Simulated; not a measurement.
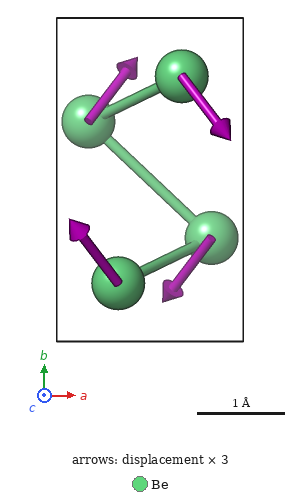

A relaxation of solid Be (set up in P2_12_12) (coarse preliminary run). The starting structure is drawn; purple arrows show the displacements (the part carried along by the change of the cell is left out), magnified 3 times.

A ball-and-stick model of the cell of the calculation, seen along the c axis.

The calculation used an electronic-structure code, DFT PBE, scalar-relativistic, plane waves, PAW. Settings: plane-wave cutoff 420 eV; k-point mesh 10 × 6 × 6; occupations gaussian; smearing width 0.1 eV; no spin polarisation; cell and atoms relaxed; force threshold 0.05 eV/Å; at most 70 steps.

Q: What happened in the run?

A: The largest moves relative to the cell, 0.36 Å, are those of Be atoms. The volume changes by +13.3 %, with a 2.168 → 2.398 Å (+10.6 %), b 3.755 → 3.592 Å (−4.3 %), c 3.416 → 3.657 Å (+7.1 %). Some distances before and after: Be–Be 2.797 → 2.160 Å, Be–Be 1.540 → 2.159 Å, Be–Be 1.822 → 2.186 Å, Be–Be 2.514 → 2.160 Å. The space group (tolerance 0.01 Å) goes from P2_12_12 (No. 18) to Fmmm (No. 69). After 10 accepted moves (13 points after the start) the energy has fallen by 4.866 eV per cell of the calculation. Largest force component: 5.7 eV/Å at the start, 0.0043 eV/Å at the end. The pressure goes from 62.50 to −0.05 GPa. The line search rejected the trial step at point 11 of the run, counted from 0. At 2 points the geometry stayed and the basis and grid were re-selected for the new cell (energy shift of 2.2 meV per cell of the calculation at most each time). The run took 20 s on 2 threads of Arm Neoverse V2 (shared host), peak memory 0.32 GiB.
